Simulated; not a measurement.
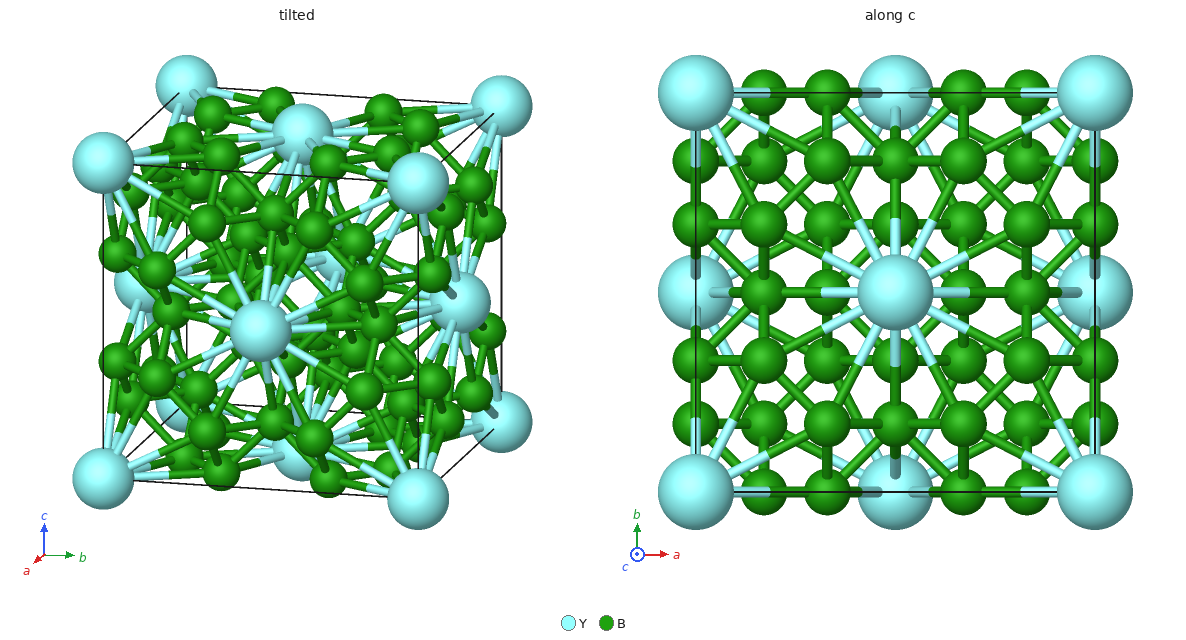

Ball-and-stick representation of a periodic structure, projected slightly off an axis and along the c axis. The conventional unit cell is drawn as a box.

The composition is YB$_{12}$.

Q: What are the neighbours of B?

A: Each B has five B and two Y.

Q: How do the bonded atoms link up through the crystal?

A: The bonds build a three-dimensional framework.

Starting structure: a structure as deposited in the Crystallography Open Database. Earlier steps of the study may have refined or changed the cell and positions. It went into a calculation with the program.

Run time: the PBE single point behind this took 3 s of wall time on one thread of Intel Xeon Platinum 8488C (Sapphire Rapids). Shared host; development build.
